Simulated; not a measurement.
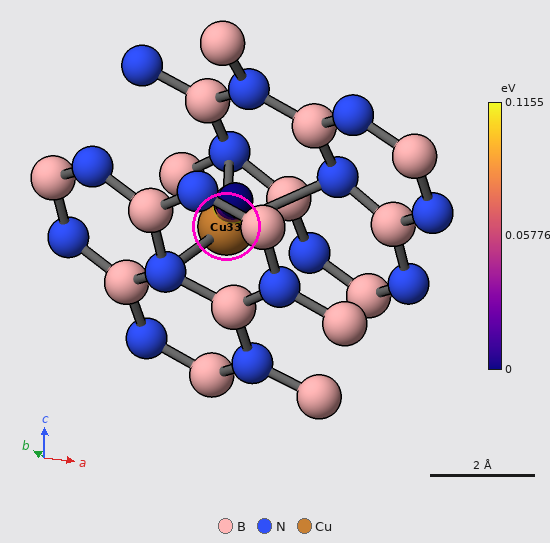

A nudged-elastic-band calculation for a defect cell of composition CuB₁₆N₁₆ (33 atoms in the cell). Images are numbered from 0 (start) to 6 (end). The start is drawn whole; smaller spheres mark the moving atoms (Cu) in the later images, joined by lines and coloured by the energy of the image relative to the start. The picture is a ball-and-stick view of the atoms within 4.1 Å of the middle of the path, seen slightly off an axis. The moving atom is ringed, with any periodic copies. Bonds to atoms that aren't drawn are left out.

Method: DFT PBE+D3(BJ), scalar-relativistic, plane waves, PAW. Set-up: plane-wave cutoff 420 eV; k-point mesh 2 × 2 × 2; Gaussian smearing 0.02 eV; spin collinear; 5 movable images; climbing image.

> Describe the path and its energy.

The Cu atom travels furthest, 0.95 Å from end to end, along [0 −1 1], on a path that bends up to 0.10 Å away from the straight line. At the highest image its nearest neighbour (N) is 2.08 Å away, against 2.03 Å at the start, and the surrounding atoms stand up to 0.14 Å off the mean of their end positions. The barrier is about 0.116 eV in both directions, with image 3 at the top; the ends have the same energy. The band converged in 7 iterations, with a climbing image at the top.

Limits of the set-up: the periodic images lie only 6.7 Å apart, so the values are limited by the cell's size.

A run of the PBE+D3(BJ) path search behind this (33 atoms in its input) needed 10 min of wall time on 4 threads of Arm Neoverse V1, with a peak memory of 2.5 GiB. The command was `dft run input.yaml --threads 4 --pin off --max-ram 8192MiB --backend cpu --events-out ev --progress --plain --runs-dir out`. The host was shared, and the program was a development build.
